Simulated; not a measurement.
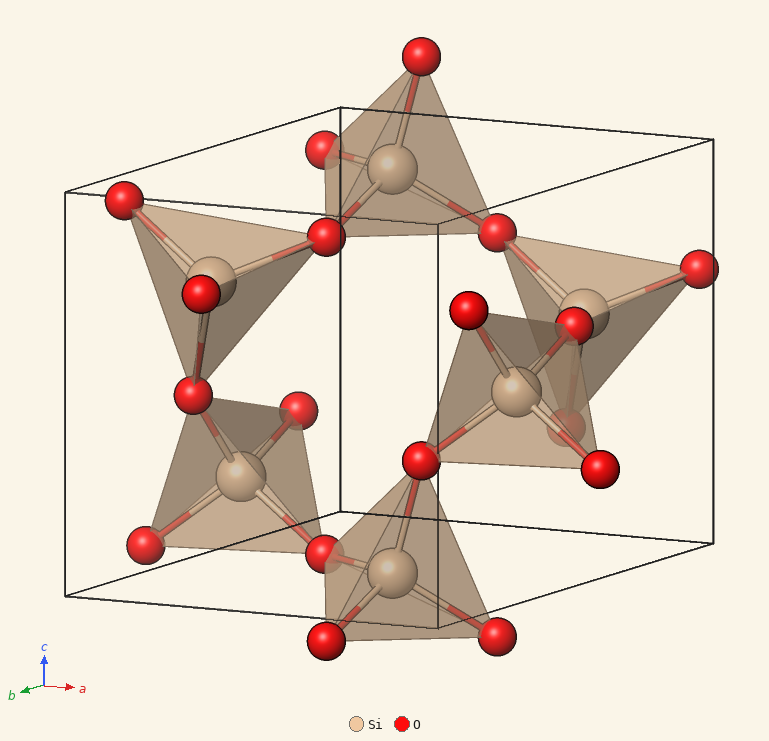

We look at a polyhedral model of the crystal from a general direction. The frame is the conventional unit cell; atoms at its boundary are shown with their periodic copies. Some atoms of the next cells are drawn as well.

SiO$_{2}$, space group P3_121 (No. 152), a = 4.95 Å, b = 4.95 Å, c = 5.44 Å, α = 90.00°, β = 90.00°, γ = 120.00°.

All computed values are from the program, DFT, PBEsol, plane waves, PAW. Settings: E_cut = 420 eV, a 6×6×4 sampling of the Brillouin zone, no spin polarisation.

**What is the electronic character?**

An insulator at this level, with a gap of 5.72 eV, indirect; the smallest direct gap is 6.03 eV.

**What value of the electronic dielectric constant results?**

ε∞ averages 2.5.

Provenance: a structure listed in the Materials Project. Earlier steps of the study, as a rule a relaxation of our own, may have changed the cell and positions, so they can lie some per cent off the listed ones. A calculation with the program used it as input.

Run time: the PBEsol phonon run behind this took 2.4 min on 4 threads of Arm Neoverse N1, with a peak memory of 1.4 GiB. Launch command: `dft run input.yaml --threads 4 --pin off --max-ram 6451MiB --backend cpu --events-out ev --progress --plain --runs-dir out`. The host was shared, and the program was a development build.
